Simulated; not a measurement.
System: rutile-type SnO₂, space group P4_2/mnm, 6 atoms in the cell. The cell is scaled at fixed shape and fractional positions. At 11.92 Å³/atom, a = 4.737 Å, c = 3.186 Å (tetragonal axes). Computed with an electronic-structure code: LDA, built-in PAW set, no spin polarisation, no spin-orbit coupling, 4×4×6 k mesh, 420 eV cutoff, Fermi-Dirac smearing of 0.03 eV.

At 11.92 Å³/atom the lowest conduction level lies 1.11 eV (Γ) above the valence top at Γ.

Q: How does this level move from 11.20 Å³/atom to 12.63 Å³/atom?

A: Γ falls by 1.41 eV. A straight line against ln V has a slope of −11.7 eV at Γ.

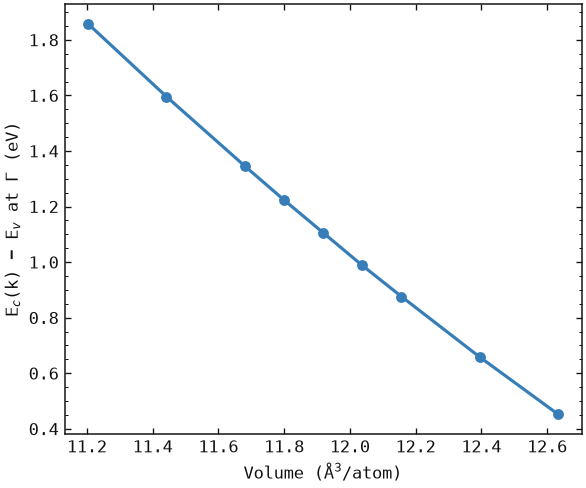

Lowest conduction level at Γ, counted from the valence-band top at Γ.

| volume | Γ (eV) | pressure (GPa) |
| --- | --- | --- |
| 11.20 Å³/atom | 1.86 | 14.2 |
| 11.44 Å³/atom | 1.60 | 8.5 |
| 11.68 Å³/atom | 1.35 | 3.5 |
| 11.80 Å³/atom | 1.22 | 1.2 |
| 11.92 Å³/atom | 1.11 | −1.0 |
| 12.04 Å³/atom | 0.99 | −3.1 |
| 12.16 Å³/atom | 0.88 | −5.0 |
| 12.40 Å³/atom | 0.66 | −8.6 |
| 12.63 Å³/atom | 0.45 | −11.7 |

The PAW data sets were made with another functional. LDA, GGA and most meta-GGA functionals understate gaps.

Time and hardware: 9 timed runs behind this (inputs of 6 atoms) took 1.4 to 27 s of wall time each (median 2.5 s), on 2 threads of Arm Neoverse V1 or Intel Xeon 6975P-C (Granite Rapids). The hosts were shared with other jobs. The program was a development build.
